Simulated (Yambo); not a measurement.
System: wurtzite SiC, space group P6_3mc, 4 atoms in the cell; a = 3.076 Å, c = 5.048 Å (hexagonal axes). Starting point: PBEsol, PseudoDojo 0.4.1 SR PBEsol standard, no spin polarisation, no spin-orbit coupling, 6×6×4 k mesh, 1116 eV cutoff, fixed occupations (Yambo 5.3.0). Many-body step: HF with cutoff of exchange and Vxc 82 Ry.

In PBEsol the smallest gap over these k points is 2.17 eV, with direct gaps of 3.96 eV at M, 4.56 eV at Γ and 6.25 eV at K.

What does HF give?

Answer. Over the k points that were corrected, the smallest gap goes from 2.17 eV in PBEsol (Γ to K) to 8.99 eV in HF (Γ to K), a change of +6.82 eV (+314 %). Counted from the valence top, the lowest empty level moves by +6.99 eV at M, +7.55 eV at Γ and +6.82 eV at K; over the 24 points that were corrected the shifts run from +6.82 to +7.79 eV: a spread of 0.97 eV on a mean of 7.29 eV, so one scissor shift doesn't describe this level. Only two empty levels a point were corrected, so a higher one could drop under them. The top filled level also moves against the valence top, by −1.44 eV at K. Down to 5.9 eV under the top, the filled levels drop by about 0.33 eV more for each eV of depth, so the valence band is stretched by about 33 %.

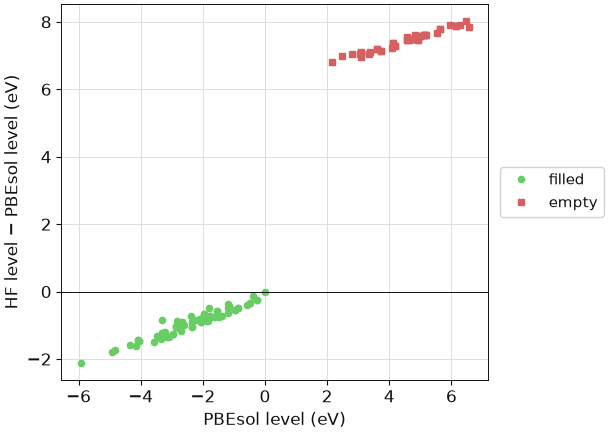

Change of each level from PBEsol to HF against its PBEsol energy, both sets counted from their own valence top. Levels over 8 eV under the top or 5 eV above the conduction bottom aren't drawn.

| k point | PBEsol direct gap (eV) | HF direct gap (eV) |
| --- | --- | --- |
| M | 3.96 | 11.71 |
| Γ | 4.56 | 12.11 |
| K | 6.25 | 14.51 |

Hartree-Fock has no screening and overstates gaps by far. The k mesh is thin for exact exchange.

Time and hardware: the Yambo run behind this (4 atoms in its input) took 30 s (wall time) on one thread of Intel Xeon 6975P-C (Granite Rapids). The host was shared with other jobs, which can slow a run. The ground-state run before it isn't counted.
